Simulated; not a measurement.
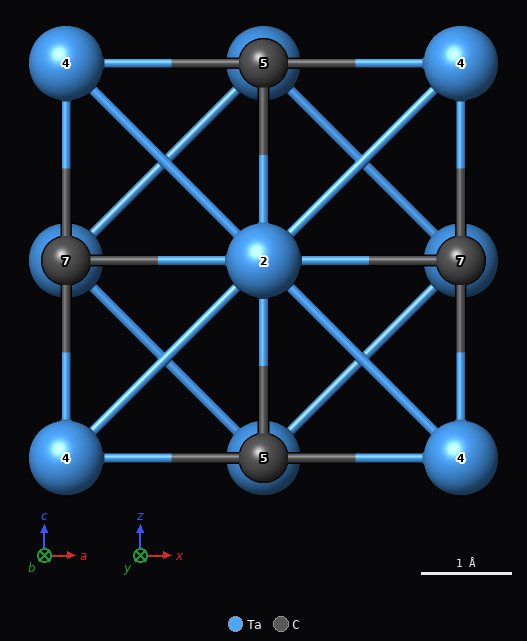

A scan of crystalline Ta4C3 (Pm-3m): the cell is strained in shear in the xz plane, with the atoms kept at their fractional coordinates. x, y and z are the Cartesian axes of the input. The picture shows the reference cell. The picture is a ball-and-stick view of the cell of the calculation, seen along the b axis.

Theory: DFT PBEsol, scalar-relativistic, plane waves, PAW. Set-up: plane-wave cutoff 420 eV; k-point mesh 10 × 10 × 10; occupations gaussian; smearing width 0.15 eV; no spin polarisation. Energies (free energies at the smearing named) are counted from the relaxed crystal.

Input
```yaml
crystal:
  lattice:
    - [4.4026021986, 0.0, 0.0]
    - [0.0, 4.4026021986, 0.0]
    - [0.0, 0.0, 4.4026021986]
  atoms:
    - { symbol: Ta, position: [0.0, 0.5, 0.5] }
    - { symbol: Ta, position: [0.5, 0.0, 0.5] }
    - { symbol: Ta, position: [0.5, 0.5, 0.0] }
    - { symbol: Ta, position: [0.0, 0.0, 0.0] }
    - { symbol: C, position: [0.5, 0.0, 0.0] }
    - { symbol: C, position: [0.0, 0.5, 0.0] }
    - { symbol: C, position: [0.0, 0.0, 0.5] }
basis:
  ecutwfc: 420
kpoints:
  mp_grid: { grid: [10, 10, 10] }
hamiltonian:
  xc: pbesol
scf:
  occupations: { method: gaussian, width: 0.15 }
output:
  forces: true
  stress: true
  eigenvalues: true
```

Command:
```bash
dft run input.yaml --threads 2 --pin off --max-ram 5120MiB --backend cpu --events-out ev --progress --plain --runs-dir out
```

What energies does the calculation give (the strain: −0.040, −0.030, −0.020, −0.010, 0.000, 0.005, 0.010, 0.015, 0.020, 0.025, 0.030, 0.035, 0.040)?

```tsv
engineering shear strain	ΔE (meV/atom)
−0.040	7.33
−0.030	4.13
−0.020	1.84
−0.010	0.46
0.000	0.00
0.005	0.12
0.010	0.46
0.015	1.04
0.020	1.84
0.025	2.87
0.030	4.13
0.035	5.62
0.040	7.33
```

Points that are alike by symmetry were computed once.

The lowest computed point lies at the strain 0.00 (0.00 meV/atom). The end points stand at 7.33 meV/atom (−0.04) and 7.33 meV/atom (0.04). The curvature at zero strain, (1/V) d²E/dε², is about 120 GPa; it is C₅₅ with clamped ions. The distortion takes the space group from Pm-3m to Cmmm. At the strain −0.04 the cell of the drawing goes a 4.403 → 4.403 Å, c 4.403 → 4.403 Å, β 90.0° → 92.3°.

As a plot (hollow markers are points alike by symmetry):

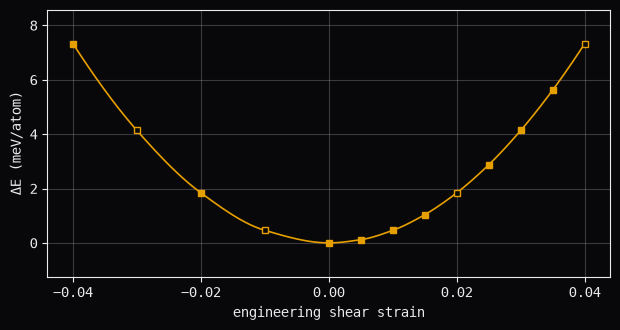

Run times: 9 of the runs behind this (PBEsol single point; inputs of 7 atoms) took 7 to 34 s of wall time each (median 24 s), on 2 threads of Intel Xeon Platinum 8259CL (Skylake/Cascade Lake). The hosts were shared with other jobs. The program was a development build.
